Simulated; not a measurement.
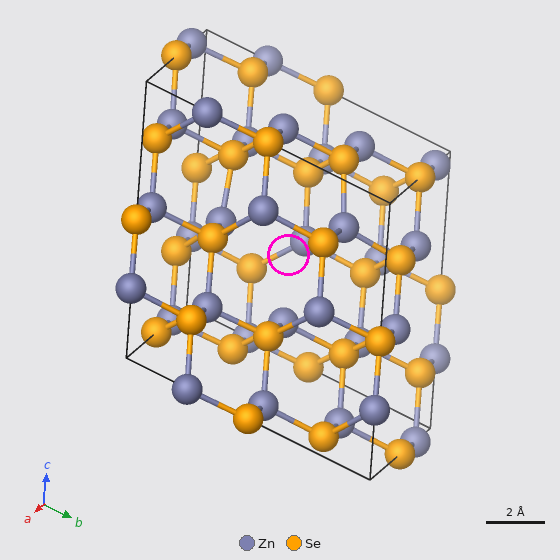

Ball-and-stick drawing of the structure, looking slightly off an axis. Lines trace the edges of the supercell. The host is ZnSe, in a cell of 32 sites, and the cell carries a charge of +1. A ring marks the defect's site.

What defect is present?

Answer. A selenium vacancy. Around the empty site lie four Zn at about 2.4 to 2.7 Å.

All computed values are from the program, DFT PBEsol, scalar-relativistic, plane waves, PAW. Settings: wavefunction cutoff 420 eV, Brillouin-zone sampling on a 2×2×2 mesh, Gaussian smearing of 0.02 eV, collinear spins.

Is there a net moment in the defective cell?

Answer. Yes, a net moment of 1.0 μB per cell in this solution.

The atoms were relaxed in the host's cell with DFT PBEsol, scalar-relativistic, plane waves, PAW.

Timing: a run of the PBEsol relaxation behind this (31 atoms in its input) took 16 min on 8 threads of Arm Neoverse V1, with a peak memory of 6.3 GiB. The machine was shared, and the program was a development build.
